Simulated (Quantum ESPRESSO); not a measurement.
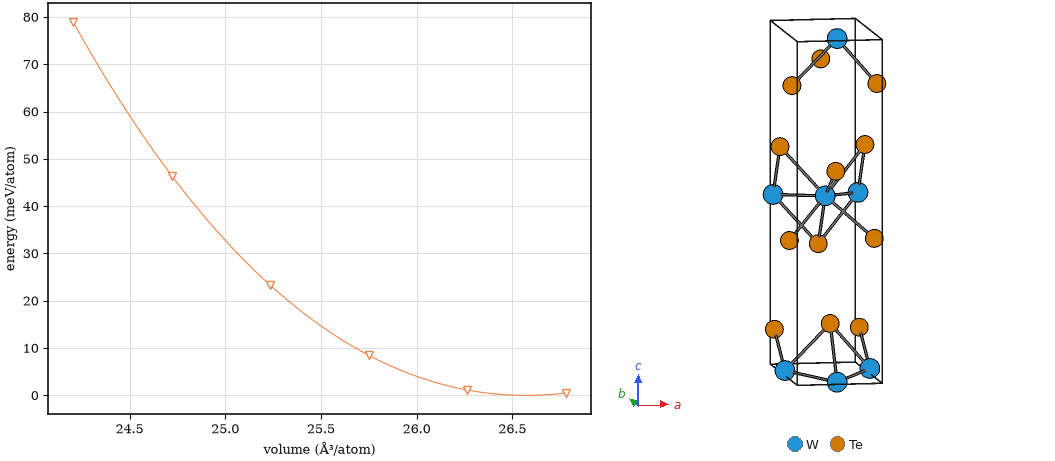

Figure. Energy against volume for Te₂W, space group Pmn2_1 (No. 31). The conventional cell is drawn beside the plot.

A third-order Birch–Murnaghan fit gives V0 = 26.57 Å³/atom, B0 = 101 GPa and B′ = 4.5. The energy falls from 78.93 meV/atom at volume 24.21 Å³/atom to 0.51 meV/atom at 26.78 Å³/atom.

Calculation (Quantum ESPRESSO 7.5): plane-wave DFT, no spin polarisation; energies at scaled volumes of the given cell, shape and fractions fixed, counted from the fit's minimum, third-order Birch-Murnaghan fit. Level: PBE.

k mesh 8×5×2; occupations Fermi–Dirac; smearing width 0.05 eV; potentials SSSP 1.3 efficiency PBE; wave cutoff 748.3 eV; density cutoff 5987 eV.

Cell as given: a = 3.496 Å, b = 6.282 Å, c = 14.070 Å, α = 90.00°, β = 90.00°, γ = 90.00°; 12 atoms.

Note: the atomic fractions, and in a volume scan the shape, are frozen while scaling, which makes layered, chain and framework solids too stiff.

Input of the run:
```
&CONTROL
  calculation = 'scf'
  prefix = 'pwscf'
  outdir = './tmp'
  pseudo_dir = './pseudo'
  tprnfor = .true.
  tstress = .true.
  disk_io = 'nowf'
/
&SYSTEM
  ibrav = 0
  nat = 12
  ntyp = 2
  ecutwfc = 55
  ecutrho = 440
  nbnd = 67
  occupations = 'smearing'
  smearing = 'fd'
  degauss = 0.00367493
/
&ELECTRONS
  conv_thr = 2.4d-09
  electron_maxstep = 120
  mixing_beta = 0.5
/
ATOMIC_SPECIES
W    183.8400 W_pbe_v1.2.uspp.F.UPF
Te   127.6000 Te_pbe_v1.uspp.F.UPF
CELL_PARAMETERS angstrom
   3.4960000000    0.0000000000    0.0000000000
   0.0000000000    6.2820000000    0.0000000000
   0.0000000000    0.0000000000   14.0700000000
ATOMIC_POSITIONS crystal
W      0.0000000000    0.9005000000    0.5000000000
W      0.5000000000    0.0995000000    0.0000000000
W      0.5000000000    0.5414000000    0.5149000000
W      0.0000000000    0.4586000000    0.0149000000
Te     0.5000000000    0.8002000000    0.3600000000
Te     0.0000000000    0.1998000000    0.8600000000
Te     0.0000000000    0.8517000000    0.1107000000
Te     0.5000000000    0.1483000000    0.6107000000
Te     0.5000000000    0.3559000000    0.1551000000
Te     0.0000000000    0.6441000000    0.6551000000
Te     0.0000000000    0.2941000000    0.4035000000
Te     0.5000000000    0.7059000000    0.9035000000
K_POINTS automatic
8 5 2 0 0 0
```

Command:
```bash
OMP_NUM_THREADS=1 mpirun -n 2 pw.x -nk 2 -in pw.in > pw.out
```

Time and hardware: the PBE equation of state behind this (12 atoms in its input) took 35 min (wall time) on 2 MPI ranks of Intel Xeon 6975P-C (Granite Rapids). The host was shared, so the time is rough.
